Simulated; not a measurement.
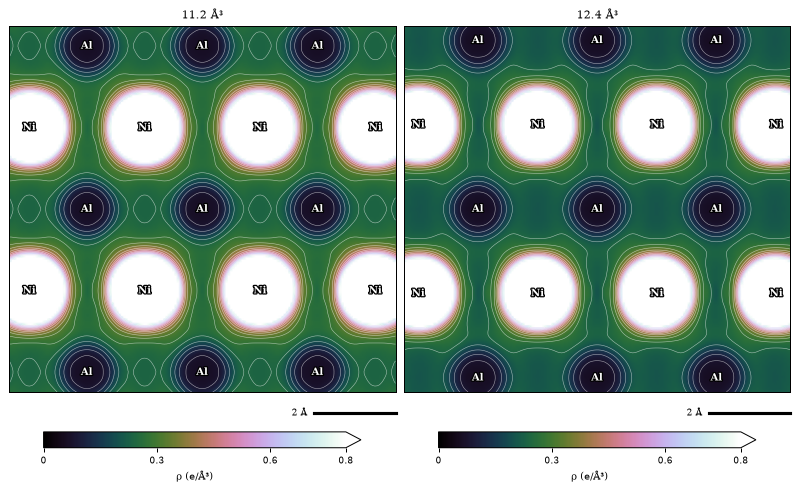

AlNi. The valence pseudo-density of cells scaled evenly to different volumes (given per atom above each panel), on the (11̄0) plane of each (indices in the axes of the cell below), at one length scale and on one colour scale.

The program warned that a starting moment wasn't kept; spin-polarised, but the moments vanished.

Level of theory: DFT, PBE, PAW with the program's default frozen-core files, scalar-relativistic.

Core electrons are frozen (PAW), and the valence fields are smoothed inside the atomic spheres.

The largest cell:

```
Al Ni
1.0
     2.91891    0.00000    0.00000
     0.00000    2.91891    0.00000
     0.00000    0.00000    2.91891
Al Ni
1 1
Direct
  0.00000 0.00000 0.00000
  0.50000 0.50000 0.50000
```

| volume (Å³/atom) | Al–Ni contact in the plane (Å) | ρ at its midpoint (e/Å³) | pressure (GPa) | 
| --- | --- | --- | --- |
| 11.24 | 2.445 | 0.325 | 13.7 | 
| 12.20 | 2.512 | ? | ? | 
| 12.43 | 2.528 | 0.284 | −4.1 | 

### What values belong in the row with question marks?

Over the known rows ln ρ falls by 1.62 per Å of Al–Ni distance (the line through the two), which gives 0.291 e/Å³ at 2.512 Å; the calculation gives 0.291 e/Å³. For the pressure, a straight line in volume between the neighbouring rows gives −0.7 GPa; the calculation gives −1.2, lower because pressure rises ever faster on compression.

Run times: 3 timed runs behind this (inputs of 2 atoms) took 6.3 to 6.8 s of wall time each, on one thread of Intel Xeon Platinum 8488C (Sapphire Rapids). Launch command: `dft run input.yaml --threads 1 --pin off --max-ram 3072MiB --backend cpu --events-out ev --progress --plain --runs-dir out`. The hosts were shared, so the times are rough. The program was a development build.
